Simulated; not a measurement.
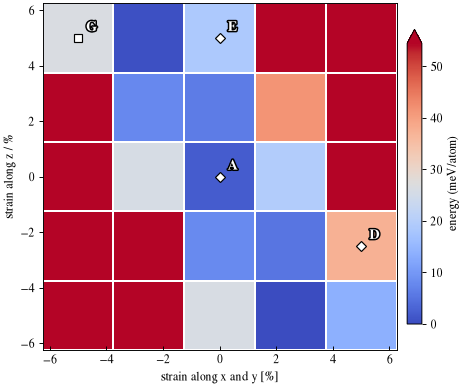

Au (Im-3m, No. 229; 1 atom in the cell). The cell is strained homogeneously, by one strain along x and y and another along z, with fractional coordinates fixed (x, y and z along the cube axes). First axis: strain along x and y. Second axis: strain along z. The scan uses a 5 × 5 grid. Points are written as (first, second). Energies: meV/atom, counted from the lowest grid point. All numbers below come from an electronic-structure code, DFT r2SCAN, scalar-relativistic, plane waves, PAW. Settings: cutoff 500 eV, k-mesh 26×26×26, gaussian smearing 0.15 eV, no spin polarisation.

The picture shows one coloured cell a grid point, one colour for all values above the top of the scale, lettered points.

### Is G the lowest point of the computed grid?

No. G lies 26 meV/atom above the lowest grid point, which is at (2.5 %, −5.0 %).

### Rank the lettered points by energy, lowest first.

A (1.9 meV/atom), E (19 meV/atom), G (26 meV/atom), D (37 meV/atom).
